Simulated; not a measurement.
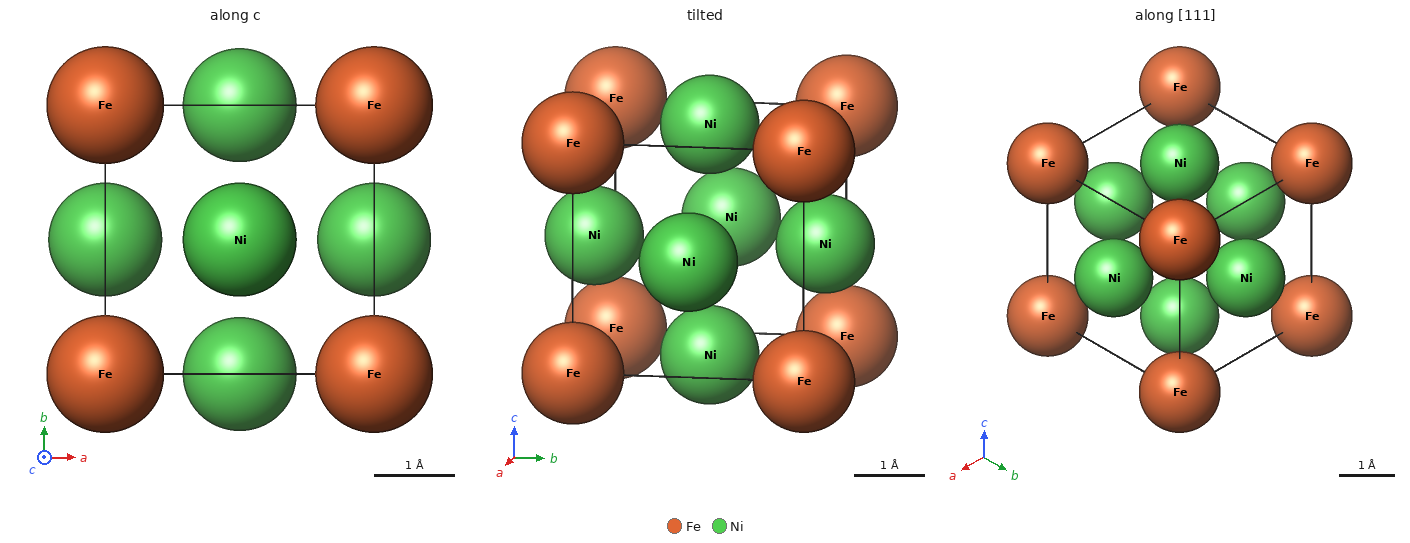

The crystal in a spheres-only representation, seen along the c axis, slightly off an axis and along [111]. The outline marks the conventional unit cell.

### Read off the composition.

FeNi3. The cell holds 1 Fe, 3 Ni, counting shared atoms by their share.

### To which lattice type does it belong?

Primitive cubic.

### Determine the space group.

Pm-3m (No. 221), with Fe on 1a and Ni on 3c.

### Structure type?

Cu₃Au (L1₂) type.

The model was built from a structure listed in the Materials Project. Later steps of the study changed the cell or its atoms. The program was used for an electronic-structure calculation on it.

At this level of theory the cell isn't at rest (compressed, at 32 GPa), so its distances can differ from those at equilibrium, the more so the softer the solid.

Timing: the PBE single point behind this (4 atoms in its input) took 27 s on one thread (processor not recorded). The program was a development build.
